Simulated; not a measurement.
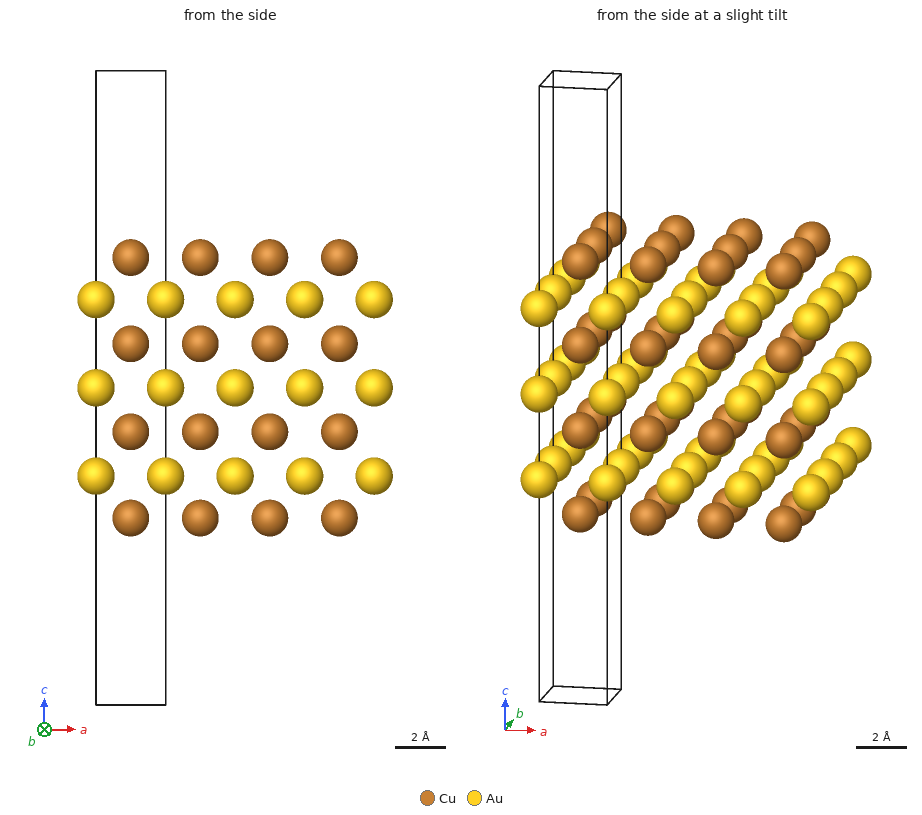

A spheres-only picture of a periodic slab, seen from the side and from the side at a slight tilt. The surface normal points up in side views; the box is the simulation cell. 4×3 cells are drawn in the plane, with atoms at the edges repeated.

The cell holds 4 Cu, 3 Au. The slab was cut from bulk CuAu (P4/mmm).

> What is exposed at the top and at the bottom?

The top face ends in Cu, the bottom face in Cu. The two faces are alike.

> What is the thickness of the slab?

About 11 Å from the lowest to the highest atom, with about 15 Å of vacuum to the next image.

> What is the stacking of atomic planes, top to bottom?

Seven planes: Cu / Au / Cu / Au / Cu / Au / Cu.

> On which plane does the slab lie?

(0 0 1).

The initial geometry was a structure based on an entry of the Crystallography Open Database, from which, or from its relaxed cell, a slab was cut. The atoms were relaxed in a fixed cell with DFT PBEsol, scalar-relativistic, plane waves, PAW.

Run time: the PBEsol relaxation behind this (7 atoms in its input) needed 3.7 min of wall time on one thread (processor not recorded). The program was a development build.
